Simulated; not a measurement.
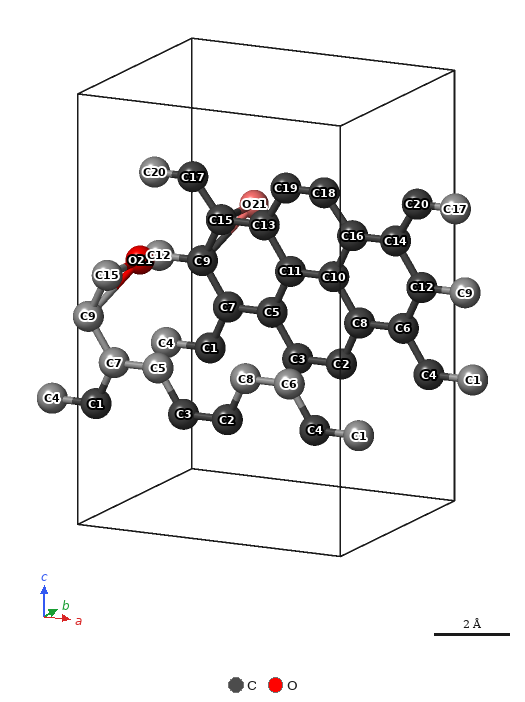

Figure 1. The structure as given in the input (ball-and-stick view of the cell of the calculation, with the vacuum cut short, seen slightly off an axis; neighbours outside the cell are drawn fainter; atoms are numbered from 1 in the order of the input). An atom can appear more than once, as a periodic image.

## Run report: C20O, geometry relaxation (part 1 of 3)

The run: geometry relaxation of C20O (slab, 21 atoms in the cell). Method and program: DFT PBE, scalar-relativistic, plane waves, PAW, PAW set soft_1, no spin polarisation.

The structure derives from a Materials Project entry. The run did not end well. The input holds or restrains some coordinates. Figures and captions count atoms from 1; the log counts them from 0 in places.

Input file:
```yaml
crystal:
  lattice:
    - [8.5436715405, 0.0, 0.0]
    - [-2.1359178851, 8.6110540208, 0.0]
    - [0.0, 0.0, 20.2788032239]
  atoms:
    - { symbol: C, position: [0.0782061927, 0.9794914374, 0.197250299] }
    - { symbol: C, position: [0.5782061927, 0.9794914374, 0.197250299] }
    - { symbol: C, position: [0.411539526, 0.9794914374, 0.197250299] }
    - { symbol: C, position: [0.911539526, 0.9794914374, 0.197250299] }
    - { symbol: C, position: [0.3230790521, 0.9589828748, 0.2574344206] }
    - { symbol: C, position: [0.823079052, 0.9589828748, 0.2574344206] }
    - { symbol: C, position: [0.1564123854, 0.9589828748, 0.2574344206] }
    - { symbol: C, position: [0.6564123854, 0.9589828748, 0.2574344206] }
    - { symbol: C, position: [0.0669022322, 0.9383832545, 0.3175270258] }
    - { symbol: C, position: [0.5669022322, 0.9383832545, 0.3175270258] }
    - { symbol: C, position: [0.4022890672, 0.9383830569, 0.3175270292] }
    - { symbol: C, position: [0.9022890672, 0.9383830569, 0.3175270292] }
    - { symbol: C, position: [0.3111132839, 0.9176696404, 0.3778998177] }
    - { symbol: C, position: [0.8111132839, 0.9176696404, 0.3778998177] }
    - { symbol: C, position: [0.1477212297, 0.9176696493, 0.3778997293] }
    - { symbol: C, position: [0.6477212297, 0.9176696493, 0.3778997293] }
    - { symbol: C, position: [0.0473700365, 0.898797004, 0.4329048735] }
    - { symbol: C, position: [0.5473700365, 0.898797004, 0.4329048735] }
    - { symbol: C, position: [0.4020265048, 0.8987962851, 0.4329053903] }
    - { symbol: C, position: [0.9020265048, 0.8987962851, 0.4329053903] }
    - { symbol: O, position: [0.1723700365, 1.148797004, 0.3822866972] }
basis:
  ecutwfc: 420
kpoints:
  mp_grid: { grid: [4, 3, 1] }
hamiltonian:
  xc: pbe
  pseudopotentials: { kind: paw, paw: { folder: soft_1 } }
scf:
  occupations: { method: gaussian, width: 0.1 }
output:
  forces: true
  eigenvalues: true
relax:
  adjacent_minimum: "off"
  f_tol: 0.025
  max_steps: 16
  constraints:
    - { sites: [0, 1, 2, 3, 4, 5, 6, 7, 8, 9, 10, 11, 12, 13, 14, 15, 16, 17, 18, 19] }
    - { sites: [20], fix: xy }
efield:
  axis: 3
  dipole_correction: true
  ramp_width: 0.04
```

Run on 4 threads of Arm Neoverse V1, 24 GiB of memory available, shared host.

Launch command:
```bash
dft run input.yaml --threads 4 --pin off --max-ram 12288MiB --backend cpu --events-out ev --progress --plain --runs-dir out
```

Output:
```
Engine: dft, aarch64-unknown-linux-gnu
Pseudopotentials: kind: paw
Pseudopotential: C, paw, valence charge 4, recommended cutoff 420 eV (normal), [file]
Pseudopotential: O, paw, valence charge 6, recommended cutoff 420 eV (normal), [file]
Functional definition: PBE
  parameter kappa = 0.804
  parameter beta = 0.06672455060314922
  exchange = pbe_x(kappa = kappa, mu = beta*pi^2/3)
  correlation = pbe_c(beta = beta)
Crystal: 21 atoms, lattice volume = 1491.912 Å³
Basis set: ecut = 420 eV, 29123 PW (Γ), exchange–correlation on 120×120×288 points (8 copies of the dense FFT grid, shifted against one another)
Bands: 64, of which v1, the nominal top of the filled ones, is band 43 counted from 1 (42 counted from 0)
Symmetry: 1 space group operations
Space group: P1 (ITA 1), of the structure as read, at distance tolerance 1.1e-4 Å
k-points: 7 of 12 (time reversal used)
Non-local potential: C, projectors of the file, l = 0: 2, l = 1: 2, l = 2: 1
Non-local potential: O, projectors of the file, l = 0: 2, l = 1: 2, l = 2: 1
PAW form: soft (Blöchl's): semilocal exchange-correlation on the pseudo side does not see the compensation charge
PAW one-centre angular grid: C, 110 points (default); XC on 64 Gauss nodes
PAW one-centre angular grid: O, 110 points (default); XC on 64 Gauss nodes
Initial density: superposition of atomic densities (neutral atoms: chi_scale 0, normalization atom)
Initial wavefunctions: pseudopotential atomic-orbital guess
Functional: x = pbe(κ = 0.804, μ = 0.2195149727645171), c = pbe(β = 0.06672455060314922)
SCF iter   1: F=—  HF=-5573.500160 eV  |F-HF|=—  |Δ(HF+E_count)|=         —  Δρ=4.83e-2  dr2=3.28e1  ethr=3.10e-3  p=0.000 e·Å  D=1.11e-7 V/Å  ΔV_dip=-0.00 eV  dr2_dipole=1.50e-1  V_vac-E_F(+/−)=8.59/8.59 eV  ⟨swp⟩=13.7  Hψ=3008  notcnv=0  defer=38
efield: sawtooth ramp at fractional position 0.7951 (placed from the atoms, in the widest stretch of the axis that holds none; the zero of the levels goes with the place), width 0.0400; the density the first Hamiltonian is built on has a dipole p = 0.000 e·Å; the dipole correction subtracts the counter field D = 1.11e-7 V/Å, which shifts the + side's vacuum level by -0.00 eV against the − side's; the planar-averaged density in the ramp window peaks in size at 2.2e-7 e/Å³
preconditioner: auto → LDOS  [insulator: Δε(μ)=0.250 eV  Ē_g=13.094 eV  σ=0.100 eV  W_gap=0.92  n_scr=118 (ndim 8)  ℏωp=8.7 eV  f_vac=0.770  D(μ)=1.19/eV (n_scr^D=2)  ε∞_Penn≈1.4  β→1.0]
SCF iter   2: F=—  HF=-5565.986718 eV  |F-HF|=—  |Δ(HF+E_count)|=    7.51e0  Δρ=3.79e-2  dr2=3.24e1  ethr=3.10e-3  p=0.292 e·Å  D=3.54e-2 V/Å  ΔV_dip=-0.72 eV  dr2_dipole=8.74e-1  V_vac-E_F(+/−)=3.86/4.58 eV  ⟨swp⟩=4.0  Hψ=1173  notcnv=0  defer=105
SCF iter   3: F=—  HF=-5561.330082 eV  |F-HF|=—  |Δ(HF+E_count)|=    4.66e0  Δρ=6.60e-3  dr2=3.69e-1  ethr=3.10e-3  p=0.116 e·Å  D=1.41e-2 V/Å  ΔV_dip=-0.29 eV  dr2_dipole=5.18e-4  V_vac-E_F(+/−)=6.10/6.39 eV  ⟨swp⟩=3.0  Hψ=1018  notcnv=0  defer=79
SCF iter   4: F=—  HF=-5561.306566 eV  |F-HF|=—  |Δ(HF+E_count)|=   2.35e-2  Δρ=1.90e-3  dr2=7.11e-2  ethr=4.30e-4  p=0.119 e·Å  D=1.45e-2 V/Å  ΔV_dip=-0.29 eV  dr2_dipole=3.34e-4  V_vac-E_F(+/−)=5.95/6.25 eV  ⟨swp⟩=2.0  Hψ=681  notcnv=0  defer=79
SCF iter   5: F=—  HF=-5561.304619 eV  |F-HF|=—  |Δ(HF+E_count)|=   1.95e-3  Δρ=1.10e-3  dr2=2.31e-2  ethr=8.27e-5  p=0.126 e·Å  D=1.53e-2 V/Å  ΔV_dip=-0.31 eV  dr2_dipole=8.43e-6  V_vac-E_F(+/−)=5.91/6.22 eV  ⟨swp⟩=2.0  Hψ=553  notcnv=0  defer=79
SCF iter   6: F=—  HF=-5561.303125 eV  |F-HF|=—  |Δ(HF+E_count)|=   1.49e-3  Δρ=4.12e-4  dr2=3.99e-3  ethr=2.69e-5  p=0.128 e·Å  D=1.55e-2 V/Å  ΔV_dip=-0.31 eV  dr2_dipole=5.88e-5  V_vac-E_F(+/−)=5.89/6.20 eV  ⟨swp⟩=2.0  Hψ=566  notcnv=0  defer=79
SCF iter   7: F=—  HF=-5561.303089 eV  |F-HF|=—  |Δ(HF+E_count)|=   3.51e-5  Δρ=1.47e-4  dr2=4.97e-4  ethr=4.64e-6  p=0.129 e·Å  D=1.56e-2 V/Å  ΔV_dip=-0.32 eV  dr2_dipole=2.33e-5  V_vac-E_F(+/−)=5.88/6.20 eV  ⟨swp⟩=2.4  Hψ=587  notcnv=0  defer=79
SCF iter   8: F=—  HF=-5561.303394 eV  |F-HF|=—  |Δ(HF+E_count)|=   3.04e-4  Δρ=7.34e-5  dr2=1.00e-4  ethr=5.78e-7  p=0.130 e·Å  D=1.58e-2 V/Å  ΔV_dip=-0.32 eV  dr2_dipole=9.48e-7  V_vac-E_F(+/−)=5.88/6.20 eV  ⟨swp⟩=2.0  Hψ=557  notcnv=0  defer=79
SCF iter   9: F=—  HF=-5561.303452 eV  |F-HF|=—  |Δ(HF+E_count)|=   5.86e-5  Δρ=4.37e-5  dr2=3.45e-5  ethr=1.17e-7  p=0.130 e·Å  D=1.58e-2 V/Å  ΔV_dip=-0.32 eV  dr2_dipole=3.65e-7  V_vac-E_F(+/−)=5.88/6.20 eV  ⟨swp⟩=1.6  Hψ=504  notcnv=0  defer=79
SCF iter  10: F=-5561.303456 eV  HF=-5561.303457 eV  |F-HF|=3.22e-7  |Δ(HF+E_count)|=   4.08e-6  Δρ=1.76e-5  dr2=5.52e-6  ethr=1.82e-8  p=0.130 e·Å  D=1.58e-2 V/Å  ΔV_dip=-0.32 eV  dr2_dipole=1.53e-7  V_vac-E_F(+/−)=5.88/6.20 eV  ⟨swp⟩=30.0  Hψ=3652  notcnv=0
SCF 1 converged in 10 iterations: F = -5561.303456 eV  dr2 = 5.52e-6
  greatest PAW one-centre occupation: 0.885 electrons in one spin orbital (limit 2), on the O atom at site 20 (counted from 0), in its partial waves of l = 0
relax step   1: F+E_penalty+E_count = -5561.30345618 eV  Δ(F+E_penalty+E_count) = +0.000e0 eV  max|allowed force component| = 2.099e-1 eV/Å  Δτ_max = 0.0000 Å  (10 SCF iters, dr2 threshold 1.56e-5 eV, accepted)
Initial density: handed on by an earlier stage of this run
Initial wavefunctions: those handed on with the density
iter 1 solved again at ethr=6.56e-5 eV; its pass at ethr=3.10e-3 eV (dr2=5.64e-2 eV) is discarded
SCF iter   1: F=—  HF=-5561.325380 eV  |F-HF|=—  |Δ(HF+E_count)|=         —  Δρ=3.41e-3  dr2=5.49e-2  ethr=6.56e-5  p=0.130 e·Å  D=1.58e-2 V/Å  ΔV_dip=-0.32 eV  dr2_dipole=1.55e-3  V_vac-E_F(+/−)=5.85/6.18 eV  ⟨swp⟩=1.0  Hψ=1119  notcnv=0  defer=85
efield: sawtooth ramp at fractional position 0.7951 (handed on by an earlier solve), width 0.0400; the density the first Hamiltonian is built on has a dipole p = 0.130 e·Å; the dipole correction subtracts the counter field D = 1.58e-2 V/Å, which shifts the + side's vacuum level by -0.32 eV against the − side's; the planar-averaged density in the ramp window peaks in size at 4.5e-7 e/Å³
preconditioner: auto → LDOS  [insulator: Δε(μ)=0.158 eV  Ē_g=12.085 eV  σ=0.100 eV  W_gap=0.73  n_scr=118 (ndim 8)  ℏωp=8.9 eV  f_vac=0.790  D(μ)=7.91/eV (n_scr^D=32)  ε∞_Penn≈1.5  β→1.0]
SCF iter   2: F=—  HF=-5561.324005 eV  |F-HF|=—  |Δ(HF+E_count)|=   1.37e-3  Δρ=2.29e-3  dr2=2.61e-2  ethr=6.38e-5  p=0.140 e·Å  D=1.69e-2 V/Å  ΔV_dip=-0.34 eV  dr2_dipole=4.18e-4  V_vac-E_F(+/−)=5.85/6.19 eV  ⟨swp⟩=2.0  Hψ=625  notcnv=0  defer=85
SCF iter   3: F=—  HF=-5561.322057 eV  |F-HF|=—  |Δ(HF+E_count)|=   1.95e-3  Δρ=9.42e-4  dr2=4.47e-3  ethr=3.03e-5  p=0.141 e·Å  D=1.71e-2 V/Å  ΔV_dip=-0.35 eV  dr2_dipole=7.86e-6  V_vac-E_F(+/−)=5.85/6.19 eV  ⟨swp⟩=2.0  Hψ=625  notcnv=0  defer=85
SCF iter   4: F=—  HF=-5561.322267 eV  |F-HF|=—  |Δ(HF+E_count)|=   2.10e-4  Δρ=2.20e-4  dr2=4.72e-4  ethr=5.20e-6  p=0.143 e·Å  D=1.74e-2 V/Å  ΔV_dip=-0.35 eV  dr2_dipole=2.50e-5  V_vac-E_F(+/−)=5.84/6.19 eV  ⟨swp⟩=1.3  Hψ=359  notcnv=0  defer=85
SCF iter   5: F=—  HF=-5561.322271 eV  |F-HF|=—  |Δ(HF+E_count)|=   3.95e-6  Δρ=4.93e-5  dr2=4.92e-5  ethr=5.49e-7  p=0.145 e·Å  D=1.75e-2 V/Å  ΔV_dip=-0.36 eV  dr2_dipole=2.98e-6  V_vac-E_F(+/−)=5.84/6.19 eV  ⟨swp⟩=2.3  Hψ=516  notcnv=0  defer=85
SCF iter   6: F=—  HF=-5561.322321 eV  |F-HF|=—  |Δ(HF+E_count)|=   5.04e-5  Δρ=2.18e-5  dr2=8.09e-6  ethr=5.72e-8  p=0.145 e·Å  D=1.76e-2 V/Å  ΔV_dip=-0.36 eV  dr2_dipole=5.02e-7  V_vac-E_F(+/−)=5.84/6.19 eV  ⟨swp⟩=2.3  Hψ=565  notcnv=0  defer=85
SCF iter   7: F=-5561.322325 eV  HF=-5561.322318 eV  |F-HF|=7.23e-6  |Δ(HF+E_count)|=   3.06e-6  Δρ=9.05e-6  dr2=1.66e-6  ethr=3.20e-9  p=0.146 e·Å  D=1.77e-2 V/Å  ΔV_dip=-0.36 eV  dr2_dipole=4.05e-8  V_vac-E_F(+/−)=5.84/6.19 eV  ⟨swp⟩=17.0  Hψ=2486  notcnv=0
SCF 2 converged in 7 iterations: F = -5561.322325 eV  dr2 = 1.66e-6
relax step   2: F+E_penalty+E_count = -5561.32232519 eV  Δ(F+E_penalty+E_count) = -1.887e-2 eV  max|allowed force component| = 2.471e-1 eV/Å  Δτ_max = 0.0823 Å  (7 SCF iters, dr2 threshold 2.75e-6 eV, accepted)
[... from here on the SCF iterations and repeated set-up lines of each step are left out, up to the last step ...]
SCF 3 converged in 8 iterations: F = -5561.375146 eV  dr2 = 2.69e-6
relax step   3: F+E_penalty+E_count = -5561.37514565 eV  Δ(F+E_penalty+E_count) = -5.282e-2 eV  max|allowed force component| = 2.788e-1 eV/Å  Δτ_max = 0.1950 Å  (8 SCF iters, dr2 threshold 3.82e-6 eV, accepted)
SCF 4 converged in 8 iterations: F = -5561.425415 eV  dr2 = 1.94e-6
relax step   4: F+E_penalty+E_count = -5561.42541547 eV  Δ(F+E_penalty+E_count) = -5.027e-2 eV  max|allowed force component| = 2.275e-1 eV/Å  Δτ_max = 0.1950 Å  (8 SCF iters, dr2 threshold 7.77e-5 eV, accepted)
SCF 5 converged in 8 iterations: F = -5561.463381 eV  dr2 = 5.42e-6
relax step   5: F+E_penalty+E_count = -5561.46338058 eV  Δ(F+E_penalty+E_count) = -3.797e-2 eV  max|allowed force component| = 1.708e-1 eV/Å  Δτ_max = 0.1950 Å  (8 SCF iters, dr2 threshold 3.44e-5 eV, accepted)
SCF 6 converged in 8 iterations: F = -5561.499447 eV  dr2 = 8.04e-6
relax step   6: F+E_penalty+E_count = -5561.49944739 eV  Δ(F+E_penalty+E_count) = -3.607e-2 eV  max|allowed force component| = 2.263e-1 eV/Å  Δτ_max = 0.1950 Å  (8 SCF iters, dr2 threshold 1.64e-5 eV, accepted)
SCF 7 converged in 8 iterations: F = -5561.561482 eV  dr2 = 1.71e-5
relax step   7: F+E_penalty+E_count = -5561.56148159 eV  Δ(F+E_penalty+E_count) = -6.203e-2 eV  max|allowed force component| = 4.265e-1 eV/Å  Δτ_max = 0.1950 Å  (8 SCF iters, dr2 threshold 2.89e-5 eV, accepted)
SCF 8 converged in 8 iterations: F = -5561.664979 eV  dr2 = 5.82e-6
relax step   8: F+E_penalty+E_count = -5561.66497899 eV  Δ(F+E_penalty+E_count) = -1.035e-1 eV  max|allowed force component| = 6.149e-1 eV/Å  Δτ_max = 0.1950 Å  (8 SCF iters, dr2 threshold 1.00e-4 eV, accepted)
SCF 9 converged in 7 iterations: F = -5561.790211 eV  dr2 = 5.62e-6
relax step   9: F+E_penalty+E_count = -5561.79021056 eV  Δ(F+E_penalty+E_count) = -1.252e-1 eV  max|allowed force component| = 6.343e-1 eV/Å  Δτ_max = 0.1950 Å  (7 SCF iters, dr2 threshold 1.00e-4 eV, accepted)
SCF 10 converged in 7 iterations: F = -5561.898227 eV  dr2 = 2.15e-6
relax step  10: F+E_penalty+E_count = -5561.89822657 eV  Δ(F+E_penalty+E_count) = -1.080e-1 eV  max|allowed force component| = 4.415e-1 eV/Å  Δτ_max = 0.1950 Å  (7 SCF iters, dr2 threshold 1.00e-4 eV, accepted)
SCF 11 converged in 7 iterations: F = -5561.955536 eV  dr2 = 1.77e-6
relax step  11: F+E_penalty+E_count = -5561.95553575 eV  Δ(F+E_penalty+E_count) = -5.731e-2 eV  max|allowed force component| = 1.518e-1 eV/Å  Δτ_max = 0.1950 Å  (7 SCF iters, dr2 threshold 9.45e-5 eV, accepted)
SCF 12 converged in 7 iterations: F = -5561.964736 eV  dr2 = 2.24e-6
relax step  12: F+E_penalty+E_count = -5561.96473562 eV  Δ(F+E_penalty+E_count) = -9.200e-3 eV  max|allowed force component| = 7.655e-2 eV/Å  Δτ_max = 0.0846 Å  (7 SCF iters, dr2 threshold 2.72e-6 eV, accepted)
SCF 13 converged in 10 iterations: F = -5561.990484 eV  dr2 = 2.20e-7
relax step  13: F+E_penalty+E_count = -5561.99048395 eV  Δ(F+E_penalty+E_count) = -2.575e-2 eV  max|allowed force component| = 2.911e-1 eV/Å  Δτ_max = 0.2000 Å  (10 SCF iters, dr2 threshold 6.92e-7 eV, accepted)
SCF 14 converged in 8 iterations: F = -5562.122442 eV  dr2 = 3.19e-6
relax step  14: F+E_penalty+E_count = -5562.12244171 eV  Δ(F+E_penalty+E_count) = -1.320e-1 eV  max|allowed force component| = 1.087e0 eV/Å  Δτ_max = 0.2000 Å  (8 SCF iters, dr2 threshold 2.16e-5 eV, accepted)
SCF 15 converged in 8 iterations: F = -5562.415717 eV  dr2 = 1.00e-5
relax step  15: F+E_penalty+E_count = -5562.41571668 eV  Δ(F+E_penalty+E_count) = -2.933e-1 eV  max|allowed force component| = 1.765e0 eV/Å  Δτ_max = 0.2000 Å  (8 SCF iters, dr2 threshold 1.00e-4 eV, accepted)
iter 1 solved again at ethr=2.65e-4 eV; its pass at ethr=3.10e-3 eV (dr2=2.28e-1 eV) is discarded
SCF iter   1: F=—  HF=-5562.810225 eV  |F-HF|=—  |Δ(HF+E_count)|=         —  Δρ=6.38e-3  dr2=2.11e-1  ethr=2.65e-4  p=0.294 e·Å  D=3.57e-2 V/Å  ΔV_dip=-0.72 eV  dr2_dipole=8.33e-4  V_vac-E_F(+/−)=5.48/6.21 eV  ⟨swp⟩=1.0  Hψ=1484  notcnv=0  defer=97
efield: sawtooth ramp at fractional position 0.7951 (handed on by an earlier solve), width 0.0400; the density the first Hamiltonian is built on has a dipole p = 0.294 e·Å; the dipole correction subtracts the counter field D = 3.57e-2 V/Å, which shifts the + side's vacuum level by -0.72 eV against the − side's; the planar-averaged density in the ramp window peaks in size at 4.8e-7 e/Å³
preconditioner: auto → LDOS  [insulator: Δε(μ)=0.222 eV  Ē_g=12.268 eV  σ=0.100 eV  W_gap=0.88  n_scr=118 (ndim 8)  ℏωp=8.9 eV  f_vac=0.793  D(μ)=3.74/eV (n_scr^D=4)  ε∞_Penn≈1.5  β→1.0]
SCF iter   2: F=—  HF=-5562.802063 eV  |F-HF|=—  |Δ(HF+E_count)|=   8.16e-3  Δρ=2.29e-3  dr2=5.54e-2  ethr=2.45e-4  p=0.318 e·Å  D=3.85e-2 V/Å  ΔV_dip=-0.78 eV  dr2_dipole=1.11e-3  V_vac-E_F(+/−)=5.45/6.24 eV  ⟨swp⟩=2.0  Hψ=684  notcnv=0  defer=97
SCF iter   3: F=—  HF=-5562.796712 eV  |F-HF|=—  |Δ(HF+E_count)|=   5.35e-3  Δρ=7.26e-4  dr2=8.57e-3  ethr=6.44e-5  p=0.306 e·Å  D=3.71e-2 V/Å  ΔV_dip=-0.75 eV  dr2_dipole=1.14e-5  V_vac-E_F(+/−)=5.47/6.22 eV  ⟨swp⟩=2.0  Hψ=555  notcnv=0  defer=97
SCF iter   4: F=—  HF=-5562.795971 eV  |F-HF|=—  |Δ(HF+E_count)|=   7.41e-4  Δρ=2.79e-4  dr2=1.64e-3  ethr=9.97e-6  p=0.305 e·Å  D=3.71e-2 V/Å  ΔV_dip=-0.75 eV  dr2_dipole=1.55e-6  V_vac-E_F(+/−)=5.47/6.22 eV  ⟨swp⟩=2.0  Hψ=574  notcnv=0  defer=97
SCF iter   5: F=—  HF=-5562.795785 eV  |F-HF|=—  |Δ(HF+E_count)|=   1.86e-4  Δρ=8.65e-5  dr2=1.73e-4  ethr=1.91e-6  p=0.306 e·Å  D=3.71e-2 V/Å  ΔV_dip=-0.75 eV  dr2_dipole=2.97e-8  V_vac-E_F(+/−)=5.47/6.22 eV  ⟨swp⟩=2.0  Hψ=505  notcnv=0  defer=97
SCF iter   6: F=—  HF=-5562.795836 eV  |F-HF|=—  |Δ(HF+E_count)|=   5.16e-5  Δρ=3.73e-5  dr2=2.91e-5  ethr=2.01e-7  p=0.306 e·Å  D=3.71e-2 V/Å  ΔV_dip=-0.75 eV  dr2_dipole=1.09e-7  V_vac-E_F(+/−)=5.47/6.22 eV  ⟨swp⟩=2.3  Hψ=567  notcnv=0  defer=97
SCF iter   7: F=—  HF=-5562.795808 eV  |F-HF|=—  |Δ(HF+E_count)|=   2.84e-5  Δρ=1.78e-5  dr2=6.58e-6  ethr=3.39e-8  p=0.306 e·Å  D=3.71e-2 V/Å  ΔV_dip=-0.75 eV  dr2_dipole=5.19e-10  V_vac-E_F(+/−)=5.47/6.22 eV  ⟨swp⟩=2.3  Hψ=683  notcnv=0  defer=97
SCF iter   8: F=—  HF=-5562.795815 eV  |F-HF|=—  |Δ(HF+E_count)|=   7.03e-6  Δρ=6.54e-6  dr2=8.31e-7  ethr=7.65e-9  p=0.306 e·Å  D=3.71e-2 V/Å  ΔV_dip=-0.75 eV  dr2_dipole=2.59e-9  V_vac-E_F(+/−)=5.47/6.22 eV  ⟨swp⟩=2.0  Hψ=429  notcnv=0  defer=97
SCF iter   9: F=-5562.795817 eV  HF=-5562.795817 eV  |F-HF|=7.48e-7  |Δ(HF+E_count)|=   1.89e-6  Δρ=2.45e-6  dr2=8.90e-8  ethr=1.16e-10  p=0.306 e·Å  D=3.71e-2 V/Å  ΔV_dip=-0.75 eV  dr2_dipole=1.07e-10  V_vac-E_F(+/−)=5.47/6.22 eV  ⟨swp⟩=17.4  Hψ=2756  notcnv=0
SCF 16 converged in 9 iterations: F = -5562.795817 eV  dr2 = 8.90e-8
relax step  16: F+E_penalty+E_count = -5562.79581740 eV  Δ(F+E_penalty+E_count) = -3.801e-1 eV  max|allowed force component| = 1.960e0 eV/Å  Δτ_max = 0.2000 Å  (9 SCF iters, accepted)
```

Cost: the PBE relaxation behind this (21 atoms in its input) lasted 5.1 min of wall time on 4 threads of Arm Neoverse V1. The machine was shared, and the program was a development build.
